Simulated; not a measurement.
Run report: Sn₂Pt, geometry relaxation (part 2 of 2)

Continued. System: Sn₂Pt (6 atoms in the cell). Method: DFT r2SCAN, scalar-relativistic, plane waves, PAW; cutoff 500 eV, 8×8×6 k-mesh, Gaussian smearing of 0.1 eV. The structure derives from an entry of the Crystallography Open Database. The run did not end well. It belongs to a series of runs on one base structure; here: uniaxial strain along a, b, c and atoms relaxed: -3.0 %.

Geometry of the input (Å; fractional positions):
```
3.1430  3.1430  0.0000
-3.2645  3.2645  0.0000
0.0000  0.0000  6.5290
Sn 0.0000  0.5000  0.7515
Sn 0.5000  0.0000  0.7485
Sn 0.5000  0.0000  0.2515
Sn 0.0000  0.5000  0.2485
Pt 0.0000  0.0000  0.0000
Pt 0.5000  0.5000  0.5000
```

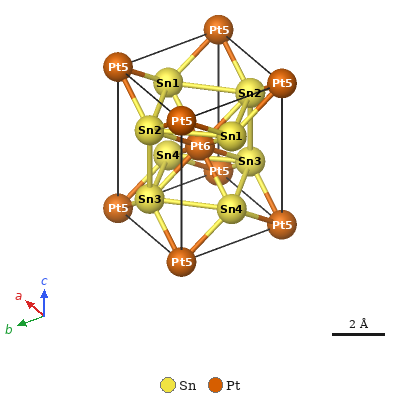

The geometry at step 2 of the log (ball-and-stick view of the cell of the calculation, seen at an oblique angle; atoms are numbered from 1 in the order of the input).

The program's output, continued
```
SCF iter   1: F=—  HF=-49230.703750 eV  |F-HF|=—  |Δ(HF+E_count)|=         —  Δρ=2.20e-3  dr2=5.38e-3  dr2_τ=4.23e-2  ethr=6.28e-6  ⟨swp⟩=2.0  Hψ=27127  notcnv=0
preconditioner: auto → LDOS  [metal: Δε(μ)=0.059 eV  Ē_g=17.815 eV  σ=0.100 eV  W_gap=0.32  n_scr=36 (ndim 8)  ℏωp=27.9 eV  f_vac=0.043  D(μ)=1.04/eV (n_scr^D=2)  β→1.0]
SCF iter   2: F=—  HF=-49230.757111 eV  |F-HF|=—  |Δ(HF+E_count)|=   5.34e-2  Δρ=2.28e-3  dr2=1.11e-2  dr2_τ=7.68e-4  ethr=5.85e-6  ⟨swp⟩=2.8  Hψ=11332  notcnv=0
SCF iter   3: F=—  HF=-49230.754034 eV  |F-HF|=—  |Δ(HF+E_count)|=   3.08e-3  Δρ=7.75e-4  dr2=1.18e-3  dr2_τ=6.65e-6  ethr=5.85e-6  ⟨swp⟩=2.0  Hψ=9401  notcnv=0
SCF iter   4: F=—  HF=-49230.753951 eV  |F-HF|=—  |Δ(HF+E_count)|=   8.34e-5  Δρ=3.57e-4  dr2=2.86e-4  dr2_τ=2.13e-5  ethr=1.28e-6  ⟨swp⟩=2.0  Hψ=9403  notcnv=0
SCF iter   5: F=—  HF=-49230.753889 eV  |F-HF|=—  |Δ(HF+E_count)|=   6.21e-5  Δρ=9.08e-5  dr2=1.56e-5  dr2_τ=1.61e-6  ethr=3.10e-7  ⟨swp⟩=2.0  Hψ=9288  notcnv=0
SCF iter   6: F=—  HF=-49230.753876 eV  |F-HF|=—  |Δ(HF+E_count)|=   1.26e-5  Δρ=1.29e-5  dr2=2.96e-7  dr2_τ=9.91e-9  ethr=1.69e-8  ⟨swp⟩=3.0  Hψ=9516  notcnv=0
SCF iter   7: F=—  HF=-49230.753886 eV  |F-HF|=—  |Δ(HF+E_count)|=   9.37e-6  Δρ=2.78e-6  dr2=1.30e-8  dr2_τ=3.59e-10  ethr=3.22e-10  ⟨swp⟩=2.0  Hψ=9340  notcnv=0
SCF iter   8: F=—  HF=-49230.753886 eV  |F-HF|=—  |Δ(HF+E_count)|=   6.50e-9  Δρ=4.24e-7  dr2=1.93e-10  dr2_τ=8.71e-12  ethr=1.41e-11  ⟨swp⟩=2.0  Hψ=9415  notcnv=0
SCF iter   9: F=—  HF=-49230.753886 eV  |F-HF|=—  |Δ(HF+E_count)|=  1.38e-10  Δρ=9.84e-8  dr2=9.05e-12  dr2_τ=4.28e-13  ethr=1.00e-12  ⟨swp⟩=3.0  Hψ=9941  notcnv=0
SCF iter  10: F=-49230.753886 eV  HF=-49230.753886 eV  |F-HF|=2.91e-11  |Δ(HF+E_count)|=  2.18e-11  Δρ=2.06e-8  dr2=3.31e-13  dr2_τ=4.59e-14  ethr=1.00e-12  ⟨swp⟩=5.7  Hψ=22156  notcnv=0
SCF 3 converged in 10 iterations: F = -49230.753886 eV  dr2 = 3.31e-13
relax step   3: F+E_penalty+E_count = -49230.75388552 eV  Δ(F+E_penalty+E_count) = -5.311e-3 eV  max|allowed force component| = 2.006e-3 eV/Å  Δτ_max = 0.0129 Å  P = +0.909 GPa  Ω = 135.027 Å³  energy of the carried Pulay correction = -1.425e-4 eV  fix = [a, alpha, beta, gamma]  reactions: a +2.832 GPa  (10 SCF iters, accepted)
Crystal: 6 atoms, lattice volume = 134.968 Å³
iter 1 solved again at ethr=4.97e-9 eV; its pass at ethr=3.10e-3 eV (dr2=4.57e-6 eV) is discarded
SCF iter   1: F=—  HF=-49230.753878 eV  |F-HF|=—  |Δ(HF+E_count)|=         —  Δρ=4.89e-5  dr2=4.19e-6  dr2_τ=2.17e-5  ethr=4.97e-9  ⟨swp⟩=3.0  Hψ=24594  notcnv=0
preconditioner: auto → LDOS  [metal: Δε(μ)=0.057 eV  Ē_g=17.812 eV  σ=0.100 eV  W_gap=0.31  n_scr=36 (ndim 8)  ℏωp=27.9 eV  f_vac=0.044  D(μ)=1.04/eV (n_scr^D=2)  β→1.0]
SCF iter   2: F=—  HF=-49230.753907 eV  |F-HF|=—  |Δ(HF+E_count)|=   2.87e-5  Δρ=6.37e-5  dr2=8.26e-6  dr2_τ=1.10e-6  ethr=4.55e-9  ⟨swp⟩=2.1  Hψ=10218  notcnv=0
SCF iter   3: F=—  HF=-49230.753905 eV  |F-HF|=—  |Δ(HF+E_count)|=   1.82e-6  Δρ=8.60e-6  dr2=7.46e-8  dr2_τ=2.73e-9  ethr=4.55e-9  ⟨swp⟩=3.0  Hψ=10257  notcnv=0
Step cancelled. What follows is not a result of the run: it is the report of the last solve that finished, which converged after 10 SCF iterations.
Free energy (F): -49230.753886 eV
Harris-Foulkes:  -49230.753886 eV  (|F-HF|=2.91e-11)
Internal energy: -49230.748697 eV  (E = F + TS)
E sigma→0 (E₀):  -49230.751291 eV
Entropy (-TS):   -0.005189 eV (-0.865 meV/atom)
Fermi energy:    14.198144 eV
--- Per-component energies (eV) ---
  E_band       = -830.208843
  E_kinetic    = 2027.589804
  E_local      = -7682.899365  (includes V_loc(G=0)·N_el)
  E_nonlocal   = 272.286256
  E_hartree    = 3821.874885
  E_xc         = -2000.460328
  E_vxc        = -1097.338360  (∫ρ·V_xc dr)
  E_paw        = -35605.173139  (= ΣΔE_a)
  E_vpaw       = -2064.290159  (= ΣTr[D̂ρ^β])
  E_aug_tail   = 0.000300  (compensation charges beyond the density's cutoff)
  E_vtau       = 70.692870  (kinetic-family band-sum trace: ∫τ·v_τ [+ j·A + Jᵃ·Aᵃ] dr)
  E_ewald      = -10066.445401
  E_core_change = 2.478291  (= ΣΔE_core)
  E_smearing   = -0.005189  (= −TS)
  E_closure    = 0.000000  (closes the sum)
  Σ components = -49230.753886   (vs F -49230.753886, Δ=0.00e0)
--- Forces (eV/Å), atoms counted from 1 ---
  atom   1  Sn    -0.00000000    -0.00000000    -0.00200642
  atom   2  Sn     0.00000000    -0.00000000     0.00200642
  atom   3  Sn    -0.00000000    -0.00000000    -0.00200642
  atom   4  Sn     0.00000000    -0.00000000     0.00200642
  atom   5  Pt     0.00000000    -0.00000000     0.00000000
  atom   6  Pt     0.00000000     0.00000000    -0.00000000
  max |Σ_I F_I| component: 1.73e-18 eV/Å
--- Stress (GPa, compression-positive) ---
        1.372483       1.437366       0.000000
        1.437366       1.372483       0.000000
        0.000000       0.000000      -0.083645
  P = ⅓ Tr σ = 0.8871 GPa (8.871 kbar)
--- Band table (eV; the first three rows and the last of 100) ---
  k-point 0: bands = ["-86.8549", "-86.8548", "-40.4967", "-40.4960", "-40.4822", "-40.4820", "-40.4783", "-40.4782", "-8.5289", "-8.5125", "-8.4997", "-8.4511", "-8.4212", "-8.4083", "-8.4024", "-8.3700", "-8.3424", "-8.3419", "-8.3214", "-8.3187", "-8.3038", "-8.2710", "-8.2650", "-8.2631", "-8.2540", "-8.1521", "-8.1470", "-8.1431", "2.0000", "5.1576", "6.6282", "7.0639", "8.6255", "8.7383", "8.7404", "10.0892", "10.1723", "10.3652", "10.4336", "10.4663", "10.5105", "10.5451", "10.9872", "11.3908", "13.7201", "16.4305", "16.6381", "16.7064", "16.7649", "16.8168", "16.9571", "17.3017", "18.3653", "18.6211", "18.6506", "18.9441"]
  k-point 1: bands = ["-86.8549", "-86.8548", "-40.4967", "-40.4960", "-40.4822", "-40.4820", "-40.4783", "-40.4782", "-8.5278", "-8.5136", "-8.4867", "-8.4491", "-8.4232", "-8.4039", "-8.3986", "-8.3565", "-8.3472", "-8.3464", "-8.3173", "-8.3160", "-8.3149", "-8.2742", "-8.2669", "-8.2643", "-8.2549", "-8.1667", "-8.1467", "-8.1434", "2.1110", "4.5959", "6.7130", "7.7527", "8.4577", "8.6644", "8.7756", "9.7449", "9.8023", "10.2982", "10.4409", "10.5374", "10.5930", "11.0793", "11.4215", "11.7302", "13.6542", "15.3186", "15.6325", "15.6953", "16.6619", "16.9727", "17.9782", "17.9991", "18.0392", "18.9641", "19.2036", "19.8979"]
  k-point 2: bands = ["-86.8549", "-86.8548", "-40.4965", "-40.4962", "-40.4821", "-40.4821", "-40.4783", "-40.4782", "-8.5248", "-8.5166", "-8.4512", "-8.4437", "-8.4287", "-8.3918", "-8.3881", "-8.3588", "-8.3587", "-8.3551", "-8.3138", "-8.3075", "-8.3048", "-8.2830", "-8.2770", "-8.2627", "-8.2568", "-8.2064", "-8.1460", "-8.1441", "2.4426", "3.7304", "6.9637", "7.9026", "8.7848", "8.8772", "8.8920", "9.3140", "9.4061", "10.0912", "10.4608", "10.5166", "11.0778", "11.9296", "12.2545", "12.3951", "13.4405", "13.8731", "14.0672", "14.4309", "16.7511", "17.2173", "17.7125", "18.6451", "18.8131", "19.8236", "20.1176", "20.2878"]
  k-point 99: bands = ["-86.8548", "-86.8548", "-40.4961", "-40.4961", "-40.4824", "-40.4824", "-40.4788", "-40.4788", "-8.4418", "-8.4418", "-8.4346", "-8.4346", "-8.3970", "-8.3970", "-8.3775", "-8.3775", "-8.3367", "-8.3367", "-8.3326", "-8.3326", "-8.2980", "-8.2980", "-8.2825", "-8.2825", "-8.2369", "-8.2369", "-8.2229", "-8.2229", "5.7594", "5.7594", "5.9414", "5.9414", "7.6632", "7.6632", "8.5781", "8.5781", "10.1935", "10.1935", "10.2791", "10.2791", "10.4157", "10.4157", "10.5647", "10.5647", "11.8199", "11.8199", "16.3723", "16.3723", "16.4820", "16.4820", "18.4861", "18.4861", "19.3743", "19.3743", "21.2120", "21.2120"]
End of that report.
Error: SIGTERM received: cancelled by the caller after 3 completed SCF iterations
```

Trajectory as extended XYZ (Å, eV, eV/Å), 3 frames, from step=1 to step=3
```
6
Lattice="3.1430 3.1430 0.0000 -3.2645 3.2645 0.0000 0.0000 0.0000 6.5290" Properties=species:S:1:pos:R:3:forces:R:3 step=1 energy=-49230.74857 pressure_GPa=1.83
Sn   -1.6322    1.6322    4.9066    0.0000   0.0000   0.1114
Sn    1.5715    1.5715    4.8869    0.0000   0.0000  -0.1114
Sn    1.5715    1.5715    1.6421    0.0000   0.0000   0.1114
Sn   -1.6322    1.6322    1.6224    0.0000   0.0000  -0.1114
Pt    0.0000    0.0000    0.0000    0.0000   0.0000   0.0000
Pt   -0.0608    3.2037    3.2645    0.0000   0.0000   0.0000
6
Lattice="3.1430 3.1430 0.0000 -3.2966 3.2966 0.0000 0.0000 0.0000 6.5963" Properties=species:S:1:pos:R:3:forces:R:3 step=2 energy=-49230.73617 pressure_GPa=-0.46 accepted=F
Sn   -1.6483    1.6483    4.9959    0.0000   0.0000  -0.2015
Sn    1.5715    1.5715    4.8985    0.0000   0.0000   0.2015
Sn    1.5715    1.5715    1.6978    0.0000   0.0000  -0.2015
Sn   -1.6483    1.6483    1.6004    0.0000   0.0000   0.2015
Pt    0.0000    0.0000    0.0000    0.0000   0.0000   0.0000
Pt   -0.0768    3.2198    3.2982    0.0000   0.0000   0.0000
6
Lattice="3.1430 3.1430 0.0000 -3.2736 3.2736 0.0000 0.0000 0.0000 6.5618" Properties=species:S:1:pos:R:3:forces:R:3 step=3 energy=-49230.75389 pressure_GPa=0.91
Sn   -1.6368    1.6368    4.9442    0.0000   0.0000  -0.0020
Sn    1.5715    1.5715    4.8985    0.0000   0.0000   0.0020
Sn    1.5715    1.5715    1.6633    0.0000   0.0000  -0.0020
Sn   -1.6368    1.6368    1.6176    0.0000   0.0000   0.0020
Pt    0.0000    0.0000    0.0000    0.0000   0.0000   0.0000
Pt   -0.0653    3.2083    3.2809    0.0000   0.0000   0.0000
```

Outcome

- outcome: stopped at the time limit
- space group (tolerance 0.01 Å): Immm (71)
- final cell: a = 4.445 Å, b = 4.630 Å, c = 6.562 Å, α = 90.00°, β = 90.00°, γ = 90.00°
- hardware: 1 thread of Arm Neoverse N1, 24 GiB of memory available, shared host
- wall time: 11 min
- peak memory: 1.1 GiB

Diagnosis

The run was cut off by its time limit, so the output is incomplete.
